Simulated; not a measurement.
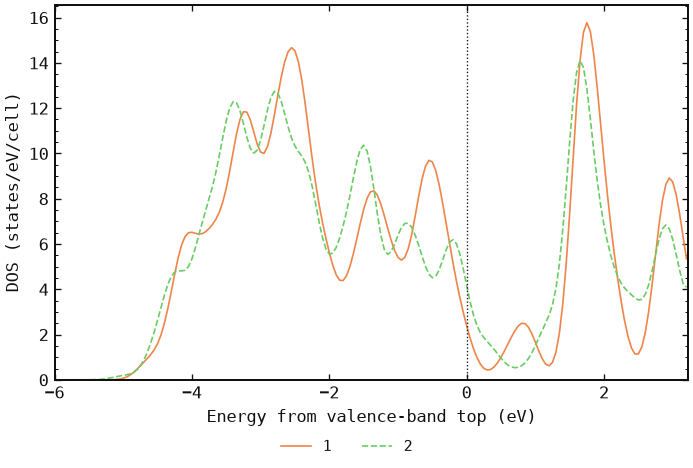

Densities of states of two runs on BaTiS₃, space group P6_3/mmc, 10 atoms in the cell, each from its own valence-band top, built from the levels of each run's k mesh with Gaussians 0.4 eV wide, which blur the band edges.

Input of the base run:

```
crystal:
  lattice:
    - [6.81920989, 0.0, 0.0]
    - [-3.40960495, 5.90561139, 0.0]
    - [0.0, 0.0, 5.85224674]
  atoms:
    - { symbol: Ti, position: [0.0, 0.0, 0.0] }
    - { symbol: Ti, position: [0.0, 0.0, 0.5] }
    - { symbol: S, position: [0.1655, 0.331, 0.25] }
    - { symbol: S, position: [0.8345, 0.1655, 0.75] }
    - { symbol: S, position: [0.669, 0.8345, 0.25] }
    - { symbol: S, position: [0.8345, 0.669, 0.75] }
    - { symbol: S, position: [0.1655, 0.8345, 0.25] }
    - { symbol: S, position: [0.331, 0.1655, 0.75] }
    - { symbol: Ba, position: [0.3333, 0.6667, 0.75] }
    - { symbol: Ba, position: [0.6666, 0.3333, 0.25] }
  symmetry: { tolerance: 0.0003 }
kpoints:
  mp_grid: { grid: [3, 3, 3], shift: [0, 0, 0] }
magnetization:
  spin_polarized: false
scf:
  occupations: { method: fermi_dirac }
hamiltonian:
  pseudopotentials: { kind: paw }
  xc: r2scan
basis:
  ecutwfc: 500
output:
  forces: true
  stress: true
  eigenvalues: true
  write_density: true
  write_potential: true
  elf: true
  volumetric_format: npy
```

Run as:
```bash
dft run input.yaml --threads 1 --pin off --max-ram 2560MiB --backend cpu --events-out ev --progress --plain --runs-dir out
```

The second run changes scf.occupations.method from fermi_dirac to tetrahedron and kpoints.mp_grid.shift from [0, 0, 0] to [0.5, 0.5, 0.5].

> Which curve is the changed run?

Curve 1. The base run has a gap of 0.21 eV on its mesh; the changed run has a gap of 0.58 eV on its mesh. The shifted mesh leaves out Γ and other symmetric points, so it misses a band edge and overstates the gap. The free energy falls by 10.9 meV an atom.

Of two timed runs behind this (inputs of 10 atoms), the shorter needed 13 s of wall time and the longer 15 s, on one thread of Intel Xeon Platinum 8488C (Sapphire Rapids). The hosts were shared, and the program was a development build.
